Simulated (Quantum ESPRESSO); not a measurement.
## Energy of TiO$_{2}$ along an even scaling of the cell

System: TiO$_{2}$ (C2/m, 12 atoms in the cell).
Method: Kohn-Sham DFT of a periodic cell, LDA, GBRV 1.5 LDA, no spin polarisation (Quantum ESPRESSO 7.5).

The 7 runs differ only in the geometry, by an even scaling of the cell at fixed fractional positions. The structure derives from a Materials Project entry.

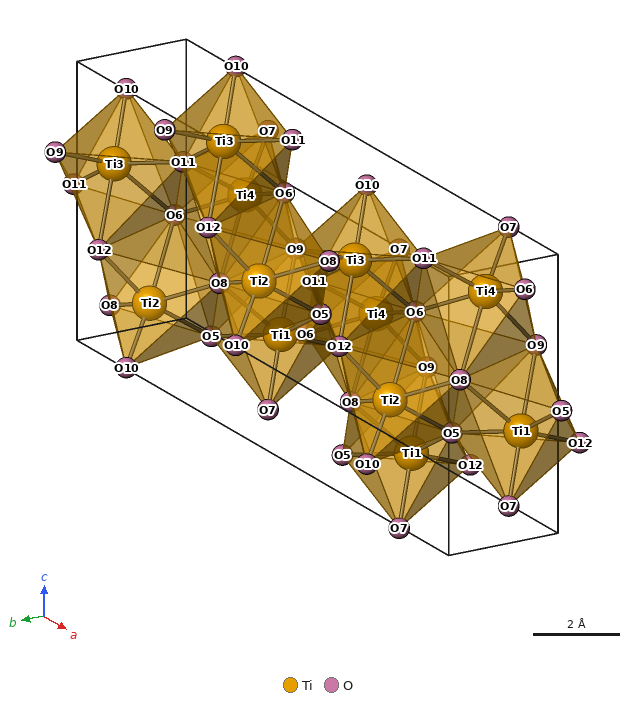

Figure 1. The structure of run 4 (polyhedral view of the cell 2 times as large as that of the calculation, set on its symmetry axes, seen at an oblique angle; polyhedra are completed across the faces of the cell; atoms are numbered from 1 in the order of the input). An atom can appear more than once, as a periodic image.

**Input of run 4**
```
&CONTROL
  calculation = 'scf'
  prefix = 'pwscf'
  outdir = './tmp'
  pseudo_dir = './pseudo'
  tstress = .true.
  disk_io = 'nowf'
/
&SYSTEM
  ibrav = 0
  nat = 12
  ntyp = 2
  ecutwfc = 45
  ecutrho = 360
  nbnd = 62
  occupations = 'smearing'
  smearing = 'fd'
  degauss = 0.00367493
/
&ELECTRONS
  conv_thr = 2.4d-09
  electron_maxstep = 120
  mixing_beta = 0.5
/
ATOMIC_SPECIES
Ti    47.8670 ti_lda_v1.4.uspp.F.UPF
O     15.9990 o_lda_v1.2.uspp.F.UPF
CELL_PARAMETERS angstrom
   6.1535771931   -1.8834685000    0.0000000000
   6.1535771931    1.8834685000    0.0000000000
  -1.9283261078    0.0000000000    6.3289668713
ATOMIC_POSITIONS crystal
Ti     0.9000710000    0.9000710000    0.2896020000
Ti     0.1952860000    0.1952860000    0.2837620000
Ti     0.0999290000    0.0999290000    0.7103980000
Ti     0.8047140000    0.8047140000    0.7162380000
O      0.3619310000    0.3619310000    0.2933970000
O      0.2634885000    0.2634885000    0.6525000000
O      0.8671885000    0.8671885000    0.9952910000
O      0.7365115000    0.7365115000    0.3475000000
O      0.9416475000    0.9416475000    0.6300210000
O      0.1328115000    0.1328115000    0.0047090000
O      0.6380690000    0.6380690000    0.7066030000
O      0.0583525000    0.0583525000    0.3699790000
K_POINTS automatic
4 4 2 0 0 0
```

Command:
```bash
OMP_NUM_THREADS=1 mpirun -n 2 pw.x -nk 2 -in pw.in > pw.out
```

Lattice vectors (Å) and fractional positions of run 4:
```
   6.153577   -1.883468    0.000000
   6.153577    1.883468    0.000000
  -1.928326    0.000000    6.328967
Ti  0.900071  0.900071  0.289602
Ti  0.195286  0.195286  0.283762
Ti  0.099929  0.099929  0.710398
Ti  0.804714  0.804714  0.716238
O   0.361931  0.361931  0.293397
O   0.263489  0.263489  0.652500
O   0.867189  0.867188  0.995291
O   0.736511  0.736511  0.347500
O   0.941648  0.941647  0.630021
O   0.132812  0.132811  0.004709
O   0.638069  0.638069  0.706603
O   0.058353  0.058352  0.369979
```

Run 3 differs from it as follows:
```diff
-   6.1535771931   -1.8834685000    0.0000000000
-   6.1535771931    1.8834685000    0.0000000000
-  -1.9283261078    0.0000000000    6.3289668713
+   6.1122767729   -1.8708273909    0.0000000000
+   6.1122767729    1.8708273909    0.0000000000
+  -1.9153839319    0.0000000000    6.2864893037
```

**Results, with one run withheld**

```tsv
run	volume per atom (Å³)	free energy per atom, from the lowest run given (meV)	pressure (GPa)	gap on the mesh (eV)
1	11.492	0.00	1.33	2.88
2	11.737	1.30	−3.30	2.81
3	11.981	?	?	?
4	12.226	23.30	−11.16	2.67
5	12.470	42.68	−14.48	2.61
6	12.715	66.87	−17.45	2.54
7	12.959	95.35	−20.11	2.48
```

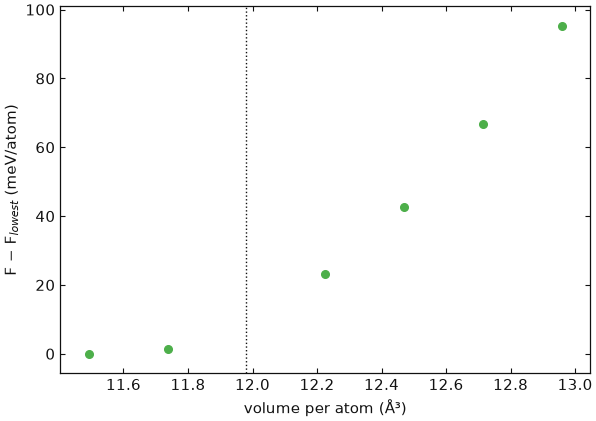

Figure 2. Free energy per atom of the runs given; the dotted line marks run 3.

Estimate the energy of run 3 from the others.

A cubic polynomial in V^(−2/3) (the Birch–Murnaghan form), fitted to the 6 runs given, misses them by at most 0.03 meV per atom. With x = V^(−2/3) − 0.18820 Å⁻², it reads F = 24.856 − 6898.4 x + 4.6961e+05 x² + 2.9206e+05 x³ (meV per atom). At run 3 it gives 9.28 meV per atom, and the run itself gives 9.31. The slope of the fit gives a pressure −dF/dV of −7.28 GPa there, and the run prints −7.44 GPa. The two needn't agree exactly: the fit is approximate, and the printed stress carries an error of its own. The fit has its minimum at 11.569 Å³ per atom, where V d²F/dV² gives 224 GPa. Cell shape and fractional positions are held, so this is the stiffness under even scaling; the relaxed bulk modulus wasn't computed. The gap on the mesh goes, without turning, from 2.88 eV in run 1 to 2.48 eV in run 7; run 3 has 2.74 eV. These are gaps of this functional on this mesh, which can miss the band edges; they aren't the measured gap.

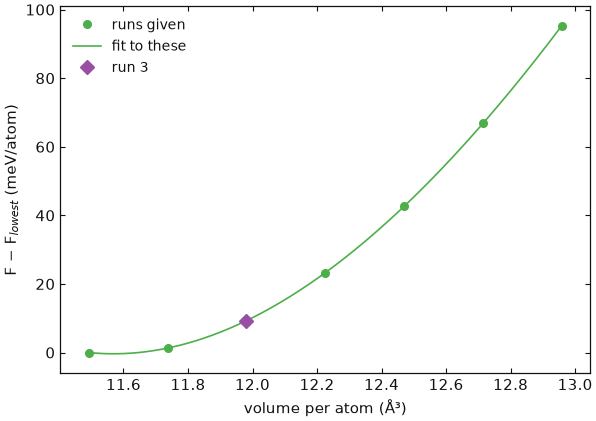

Figure 3. The fit and the withheld run.

**Some lines of the output (run 3)**
```
[...]
     total energy              =    -736.82838616 Ry
     total energy              =    -736.84589677 Ry
     total energy              =    -736.84686704 Ry
     total energy              =    -736.84707312 Ry
     total energy              =    -736.84713544 Ry
     total energy              =    -736.84714621 Ry
     total energy              =    -736.84714752 Ry
     total energy              =    -736.84714767 Ry
     total energy              =    -736.84714769 Ry
     the Fermi energy is     7.3683 ev
!    total energy              =    -736.84714770 Ry
     The total energy is F=E-TS. E is the sum of the following terms:
     Computing stress (Cartesian axis) and pressure
          total   stress  (Ry/bohr**3)                   (kbar)     P=      -74.42
```

Notes on the run: negative rho. Points of doubt noted for this run: coarse mesh.

Timing: 7 timed runs behind this (LDA single point; inputs of 12 atoms) took 53 to 71 s of wall time each (median 66 s), on 2 MPI ranks of Intel Xeon 6975P-C (Granite Rapids). The hosts were shared with other jobs, which can slow a run.
